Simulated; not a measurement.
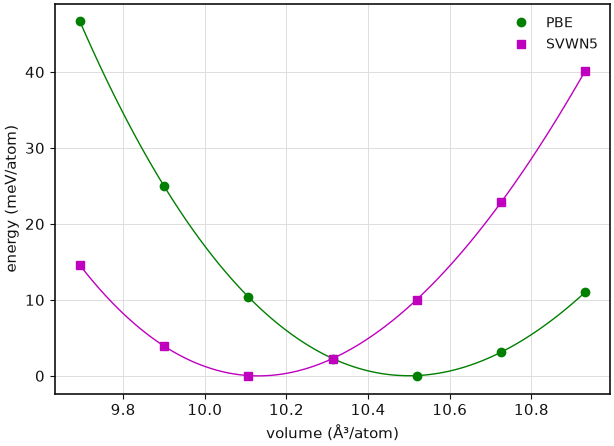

Plotted: energy against volume, with one curve for each functional, for SiC (space group P6_3mc).

Calculation: plane-wave DFT, no spin polarisation; energies at scaled volumes of the given cell, shape and fractions fixed, counted from the fit's minimum, third-order Birch-Murnaghan fit. All runs: no spin polarisation.

k mesh 10×10×3; occupations Fermi–Dirac; smearing width 0.05 eV.

Settings that differ: PBE: density cutoff 4460 eV, wave cutoff 1120 eV, potentials PseudoDojo standard; SVWN5: density cutoff 1680 eV, wave cutoff 420 eV, potentials built-in PAW.

> Order the curves by fitted equilibrium volume, smallest first.

SVWN5 10.131, PBE 10.500 Å³/atom.

> Order the curves by fitted bulk modulus, smallest first.

PBE 212.1, SVWN5 230.4 GPa.

Keep in mind: the atomic fractions, and in a volume scan the shape, are frozen while scaling, which makes layered, chain and framework solids too stiff.

The computed values:

PBE:
```tsv
volume (Å³/atom)	energy (meV/atom)
9.69	46.66
9.90	24.98
10.11	10.40
10.31	2.28
10.52	0.02
10.73	3.09
10.93	10.99
```

SVWN5:
```tsv
volume (Å³/atom)	energy (meV/atom)
9.69	14.58
9.90	3.94
10.11	0.04
10.31	2.27
10.52	10.03
10.73	22.83
10.93	40.12
```

Wall time of the runs with 8 atoms in the input: SVWN5 single point (7 runs), 2.4 to 3.5 s each; PBE single point (7 runs), 8.9 to 13 s each; SVWN5 equation of state, 18 s; PBE equation of state, 72 s. They ran on 2 threads of Arm Neoverse V1. The times give a sense of scale, and aren't a controlled comparison. The hosts were shared with other jobs. The program was a development build.
